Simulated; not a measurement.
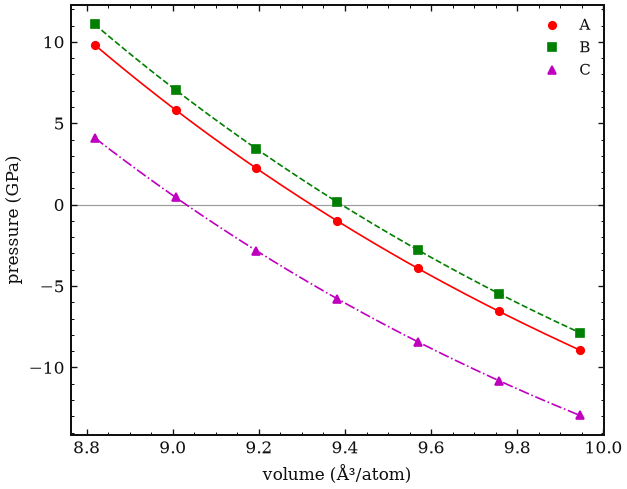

The plot gives the computed pressure against volume, with one curve for each functional, for MgO₂ (space group Pa-3). The labels are replaced by letters. In alphabetical order the cases are: LDA; r2SCAN; r2SCAN + rVV10.

Calculation: plane-wave DFT, no spin polarisation; energies at scaled volumes of the given cell, shape and fractions fixed, counted from the fit's minimum, third-order Birch-Murnaghan fit. All runs: no spin polarisation.

k mesh 6×6×6; occupations Fermi–Dirac; smearing width 0.05 eV; potentials built-in PAW.

### Which letter stands for which functional?

A: r2SCAN + rVV10; B: r2SCAN; C: LDA.

Note: the atomic fractions, and in a volume scan the shape, are frozen while scaling, which makes layered, chain and framework solids too stiff.

Time and hardware: 24 timed runs behind this (inputs of 12 atoms) needed 2.3 to 55 s of wall time each (median 3.4 s), on 2 threads of AMD EPYC 9R45 (Zen 5) or Intel Xeon Platinum 8488C (Sapphire Rapids). The hosts were shared with other jobs. The program was a development build.
